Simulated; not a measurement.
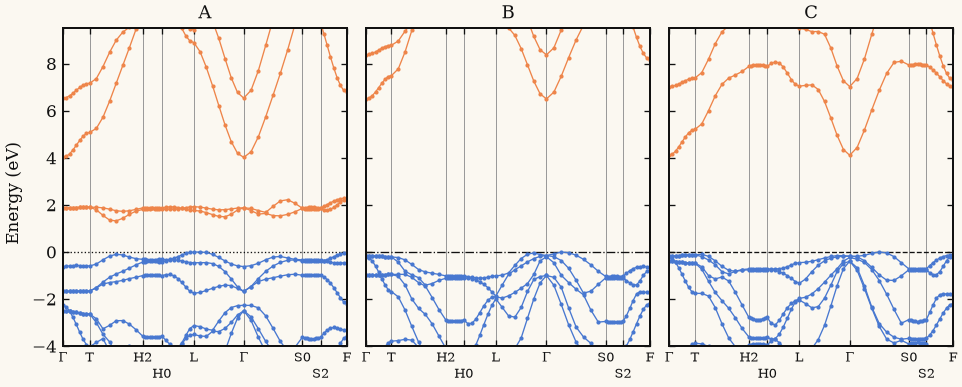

Band structures of three compounds with space group R-3m and 4 atoms in the cell that differ in one element, each in its own cell. Zero is the valence-band top, or the Fermi level for a metal. Computed with an electronic-structure code: DFT, PBE, all-electron LAPW, scalar-relativistic, no spin polarisation.

Which panel is which compound? They are LiAlO₂, LiGaO₂ and LiRhO₂.

Answer. A is LiRhO₂; B is LiAlO₂; C is LiGaO₂. Gaps along the path: LiAlO₂ 6.50 eV (indirect), at 8.0 Å³ per atom; LiGaO₂ 4.11 eV (indirect), at 8.8 Å³ per atom; LiRhO₂ 1.32 eV (indirect), at 9.4 Å³ per atom.

LiAlO₂: the atoms aren't at rest in this cell (largest force 0.6 eV/Å), so the relaxed material can differ. LiRhO₂: the atoms aren't at rest in this cell (largest force 1.2 eV/Å), so the relaxed material can differ.

Timing: 3 timed runs behind this (inputs of 4 atoms) took 49 s to 2.4 min of wall time each, on one thread (processor not recorded). The program was a development build.
